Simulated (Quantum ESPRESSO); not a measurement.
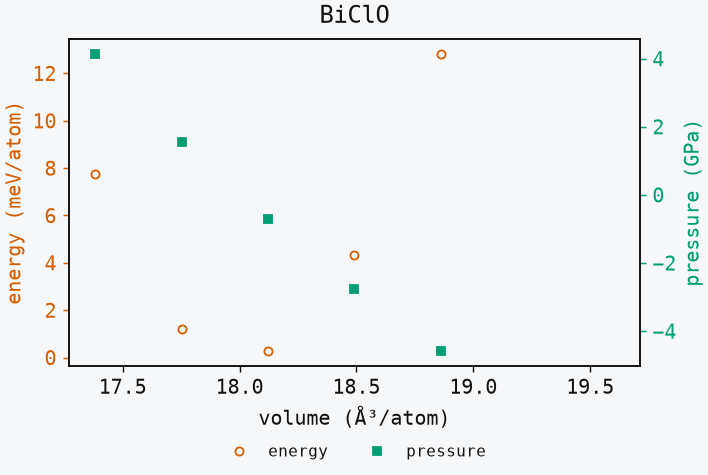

The figure shows the energy and pressure against volume for BiClO, space group P4/nmm (No. 129).

Starting cell:
```yaml
crystal:
  lattice:
    - [3.88551, 0.00000, 0.00000]
    - [0.00000, 3.88551, 0.00000]
    - [0.00000, 0.00000, 7.34890]
  atoms:
    - { symbol: Bi, position: [0.00000, 0.50000, 0.67096] }
    - { symbol: Bi, position: [0.50000, 0.00000, 0.32904] }
    - { symbol: Cl, position: [0.50000, 0.00000, 0.85280] }
    - { symbol: Cl, position: [0.00000, 0.50000, 0.14720] }
    - { symbol: O, position: [0.50000, 0.50000, 0.50000] }
    - { symbol: O, position: [0.00000, 0.00000, 0.50000] }
```

Method: plane-wave DFT, no spin polarisation; energies at scaled volumes of the given cell, shape and fractions fixed, counted from the fit's minimum, third-order Birch-Murnaghan fit (Quantum ESPRESSO 7.5). Level: LDA.

| setting | value |
| --- | --- |
| k mesh | 7×7×4 |
| occupations | Fermi–Dirac |
| smearing width | 0.05 eV |
| potentials | PseudoDojo 0.4.1 SR LDA standard |
| wave cutoff | 1143 eV |
| density cutoff | 4572 eV |

The points at volume 19.23 Å³/atom and 19.60 Å³/atom are left out of the plot. What values does the calculation give there?

```csv
volume (Å³/atom),energy (meV/atom),pressure (GPa)
19.23,25.30,-6.22
19.60,41.35,-7.68
```

Keep in mind: spin-orbit coupling left out, heavy elements; the atomic fractions, and in a volume scan the shape, are frozen while scaling, which makes layered, chain and framework solids too stiff.

Time and hardware: the LDA equation of state behind this (6 atoms in its input) took 5.6 min (wall time) on 2 MPI ranks of AMD EPYC 9R45 (Zen 5). Command: `OMP_NUM_THREADS=1 mpirun -n 2 pw.x -nk 2 -in pw.in > pw.out`. The host was shared, so the time is rough.
